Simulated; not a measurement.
The input:

```yaml
crystal:
  lattice:
    - [3.61973778, 0.0, 0.0]
    - [0.0, 4.11929166, 0.0]
    - [0.0, 0.0, 9.02238691]
  atoms:
    - { symbol: Zr, position: [0.5, 0.0, 0.9019942] }
    - { symbol: Zr, position: [0.0, 0.5, 0.0980058] }
    - { symbol: Br, position: [0.5, 0.5, 0.32985968] }
    - { symbol: Br, position: [0.0, 0.0, 0.67014032] }
    - { symbol: "N", position: [0.5, 0.5, 0.96948779] }
    - { symbol: "N", position: [0.0, 0.0, 0.03051221] }
hamiltonian:
  xc: r2scan
  pseudopotentials: { kind: paw }
kpoints:
  mp_grid: { grid: [7, 7, 3] }
  band_path:
    path:
      - [[0.0, 0.0, 0.0], [0.5, 0.0, 0.0], [0.5, 0.5, 0.0], [0.0, 0.5, 0.0], [0.0, 0.0, 0.0], [0.0, 0.0, 0.5], [0.5, 0.0, 0.5], [0.5, 0.5, 0.5], [0.0, 0.5, 0.5], [0.0, 0.0, 0.5]]
      - [[0.0, 0.5, 0.0], [0.0, 0.5, 0.5]]
      - [[0.5, 0.0, 0.5], [0.5, 0.0, 0.0]]
      - [[0.5, 0.5, 0.0], [0.5, 0.5, 0.5]]
    npoints: 14
scf:
  occupations: { method: fermi_dirac, width: 0.05 }
  n_extra_bands: 15
output:
  forces: true
  stress: true
  eigenvalues: true
  fatbands: true
```

System: ZrNBr, space group Pmmn (No. 59), 6 atoms in the cell.

Method: r2SCAN, built-in PAW, no spin polarisation, no spin-orbit coupling, 7×7×3 k mesh, 500 eV cutoff.

Predict the main features of the band structure and density of states. The path is Γ–X–S–Y–Γ–Z–U–R–T–Z|Y–T|U–X|S–R.

A semiconductor. The gap along this path is 2.21 eV and direct: both edges lie at Γ. At Z the top valence band lies only 0.03 eV lower. The top valence level at Γ is a single band, not degenerate (spin aside). The top valence band spans 1.5 eV and the lowest conduction band 1.6 eV. The direct gaps are 2.21 eV at Γ, 4.96 eV at R and 2.24 eV at Z.

Spin-orbit coupling is left out, which matters for Br. The PAW data sets were made with another functional. LDA, GGA and most meta-GGA functionals understate gaps. The cell is a database's computed one. In reduced coordinates of the cell that was run, X is (0.5, 0, 0), S is (0.5, 0.5, 0), Y is (0, 0.5, 0), Z is (0, 0, 0.5), U is (0.5, 0, 0.5), R is (0.5, 0.5, 0.5) and T is (0, 0.5, 0.5).

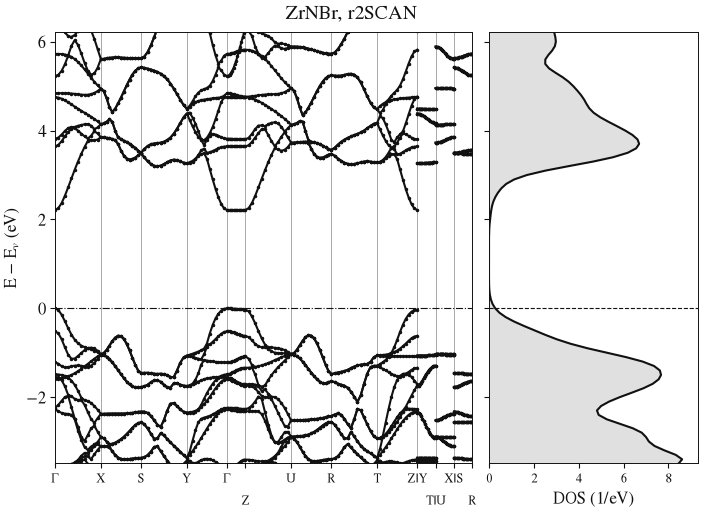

Band structure and density of states. Energies are counted from the top of the valence band. The DOS curve is built from the levels of the k mesh with Gaussians 0.55 eV wide, which also blur the band edges; ripples of that width can come from the mesh.

Run time: the r2SCAN band structure behind this (6 atoms in its input) took 42 s (wall time) on 2 threads of AMD EPYC 7R43 (Zen 3), with a peak memory of 0.98 GiB. The command was `dft run input.yaml --threads 2 --pin off --max-ram 5632MiB --backend cpu --events-out ev --progress --plain --runs-dir out`. The host was shared with other jobs. The program was a development build.
